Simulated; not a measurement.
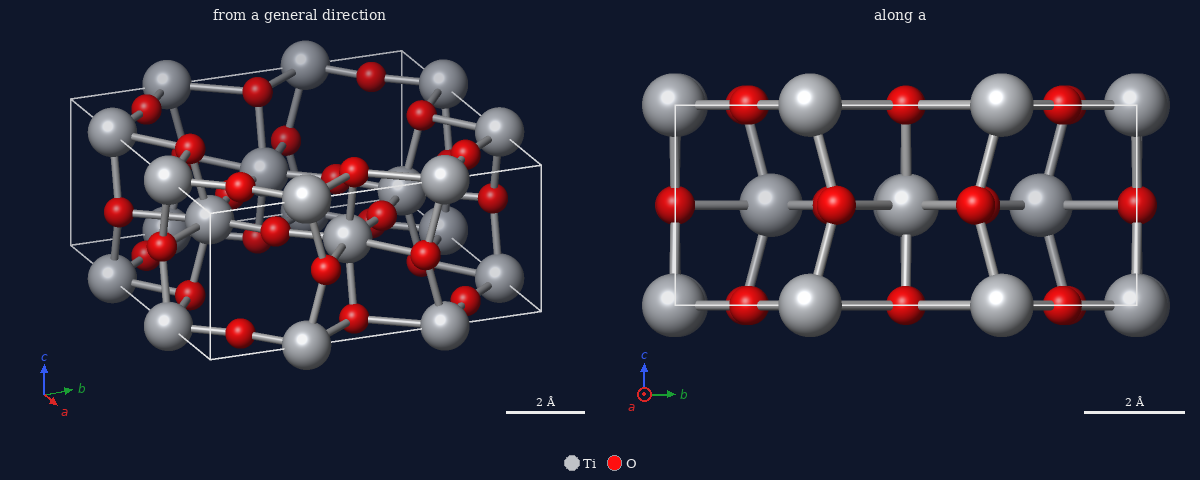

A ball-and-stick rendering, viewed from a general direction and along the a axis. The conventional unit cell is outlined; an atom on or near a face, edge or corner is repeated at each equivalent position.

The lattice constants are a = 9.247 Å, b = 9.247 Å, c = 4.012 Å, α = 90.00°, β = 90.00°, γ = 90.00°.

Bonds shown: O–Ti up to 2.51 Å (cut-off distances).

The composition is TiO$_{2}$.

> Give the crystal system and centring.

Body-centred tetragonal.

> What is the coordination of Ti?

Six O at about 1.9 to 2.4 Å. Some metal-metal contacts may not be counted.

> Is the bonded network molecular, chain-like, layered or three-dimensional?

The bonds build a three-dimensional framework.

Source of the structure: a structure listed in the Materials Project. Earlier steps of the study, as a rule a relaxation of our own, may have changed the cell and positions, so they can lie some per cent off the listed ones. An electronic-structure calculation with the program was run on it.

At this level of theory the run's own cell isn't at rest (stretched, at -21 GPa and forces up to 1.4 eV/Å), so its distances can differ from those at equilibrium, the more so the softer the solid.

Timing: the PBE+U single point behind this (12 atoms in its input) took 6.2 min of wall time on 4 threads of Arm Neoverse N1, with a peak memory of 4.4 GiB. The command was `dft run input.yaml --threads 4 --pin off --max-ram 9216MiB --backend cpu --events-out ev --progress --plain --runs-dir out`. The host was shared, and the program was a development build.
